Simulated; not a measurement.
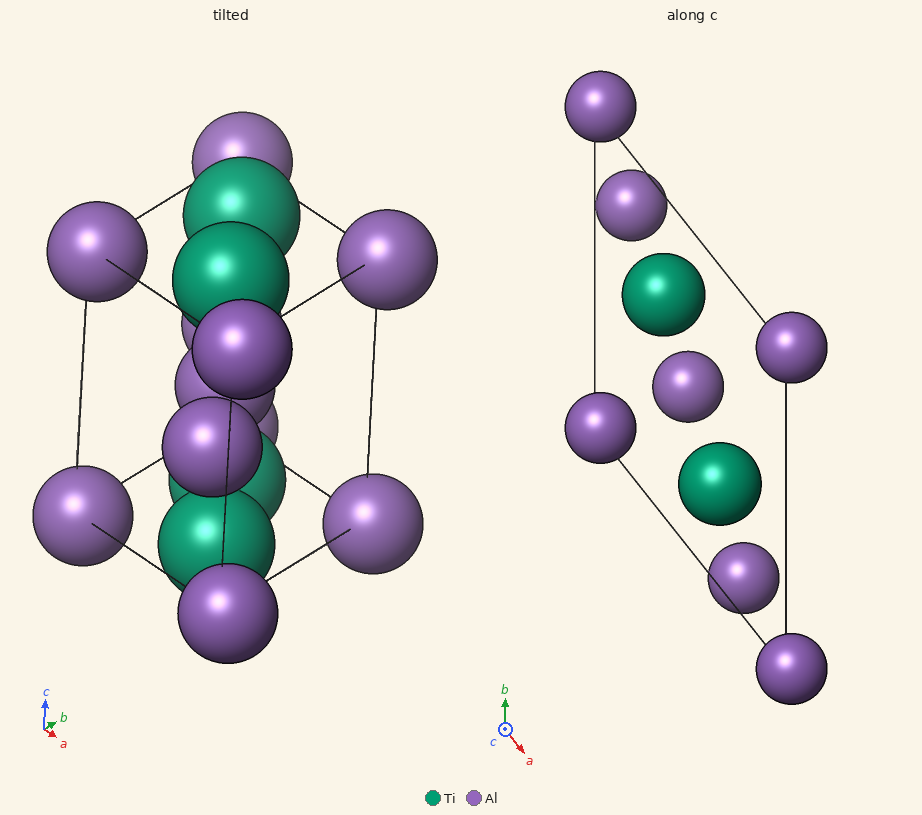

Structure drawing (spheres-only), viewed slightly off an axis and along the c axis. Atoms at the boundary of the simulation cell (the box) are drawn once for each face, edge or corner they touch.

The input file of the run:
```yaml
crystal:
  lattice:
    - [1.8347868398, -5.8553264544, 0.4731843504]
    - [2.263110735, 5.9942224928, -0.4769328124]
    - [-0.0038246242, -0.314362241, 4.001436879]
  atoms:
    - { symbol: Ti, position: [0.6542036126, 0.3215359256, 0.010855318] }
    - { symbol: Ti, position: [0.3593441949, 0.689456611, 0.0216733096] }
    - { symbol: Al, position: [0.0294615908, 0.0272698235, -0.0130684828] }
    - { symbol: Al, position: [0.7779674522, 0.1212998751, 0.4921018389] }
    - { symbol: Al, position: [0.1910755819, 0.8410488383, 0.498093568] }
    - { symbol: Al, position: [0.4879475677, 0.4993889266, 0.4903444483] }
basis:
  ecutwfc: 500
kpoints:
  mp_grid: { grid: [10, 10, 8] }
hamiltonian:
  xc: r2scan
scf:
  occupations: { method: gaussian, width: 0.15 }
output:
  forces: true
  stress: true
  eigenvalues: true
```
Run as:
```sh
dft run input.yaml --threads 2 --pin off --max-ram 5120MiB --backend cpu --events-out ev --progress --plain --runs-dir out
```

The calculation used an electronic-structure code, DFT r2SCAN, scalar-relativistic, plane waves, PAW, with wavefunction cutoff 500 eV, a 10×10×8 k-point grid, Gaussian smearing of 0.15 eV, no spin polarisation.

### What is the band gap, if any?

No gap: in this calculation bands cross the Fermi level.

### What pressure does the calculation give for this cell?

The computed pressure is 3.8 GPa (compressed: it would expand). The stress isn't hydrostatic: its largest component is 17.3 GPa in size.

The structure comes from a structure as deposited in the Crystallography Open Database. The cell was then strained or its atoms displaced on purpose. The program was used for an electronic-structure calculation on it.

At this level of theory the run's own cell isn't at rest (force components up to 2.1 eV/Å), so its distances can differ from those at equilibrium, the more so the softer the solid.

The r2SCAN single point behind this (6 atoms in its input) took 94 s of wall time on 2 threads of Intel Xeon Platinum 8259CL (Skylake/Cascade Lake), with a peak memory of 1.4 GiB. The host was shared with other jobs. The program was a development build.
